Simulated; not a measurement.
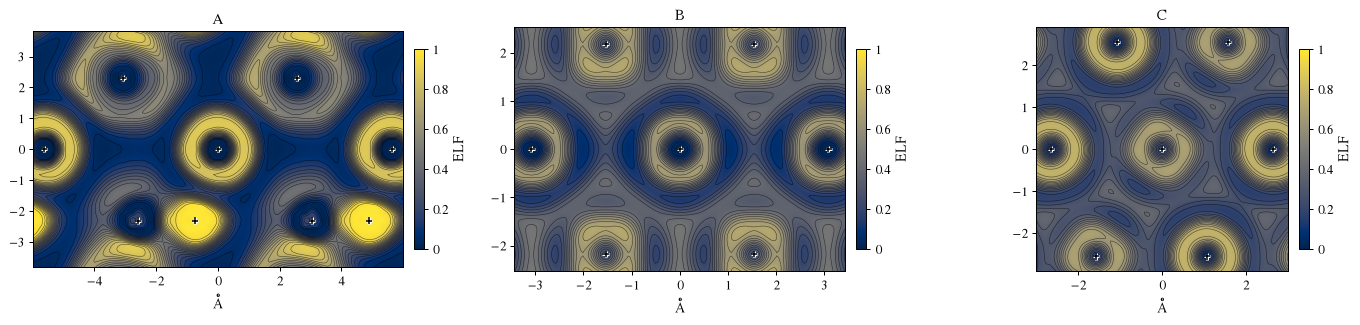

The ELF of 3 systems, each on a plane through atoms (crosses mark nuclei in the plane).

Level of theory: DFT PBEsol, scalar-relativistic, plane waves, PAW.

System 1: BaAlGeH, the (110) plane of the conventional cell. Space group P3m1; changed on purpose from its base cell (strain -0.080 along x and y, +0.080 along z, atoms carried along); not relaxed (largest force 0.5 eV/Å); computed pressure about 7 GPa in this cell.

```
Ba Al Ge H
1.0
     3.99725    0.00000    0.00000
    -1.99863    3.46172    0.00000
     0.00000    0.00000    5.63334
Ba Al Ge H
1 1 1 1
Direct
  0.00000 0.00000 0.00000
  0.66667 0.33333 0.53950
  0.33333 0.66667 0.45510
  0.66667 0.33333 0.87030
```

System 2: NbRu, the (111) plane of the conventional cell. Space group Cmmm; changed on purpose from its base cell (strain +0.0750 x Voigt [0, 0, 0, 0, 0, 1], atoms carried along); computed pressure about 6 GPa in this cell; computed without spin polarisation.

System 3: TiOs, the (11̄0) plane of the conventional cell. Space group Pm-3m; computed pressure about −5 GPa in this cell; computed without spin polarisation.

Which map belongs to which system?

Answer. Panel A is system 1, BaAlGeH: the plane holds Ba, Al, Ge and H. Al–H (1.86 Å): the ELF climbs to about 1 towards the hydrogen. Panel B is system 3, TiOs: the plane holds Ti and Os. Ti–Os (2.67 Å): the ELF is about 0.35 at the midpoint. Panel C is system 2, NbRu: the plane holds Nb and Ru. Nb–Ru (2.65 Å): the ELF is about 0.30 at the midpoint; no localised pair shows between them.

Run times: 3 timed runs behind this (PBEsol single point; inputs of 2 to 4 atoms) needed 6.1 to 17 s of wall time each, on one thread of Arm Neoverse V1 or Arm Neoverse V2. Launch command: `dft run input.yaml --threads 1 --pin off --max-ram 2560MiB --backend cpu --events-out ev --progress --plain --runs-dir out`. The hosts were shared, and the program was a development build.
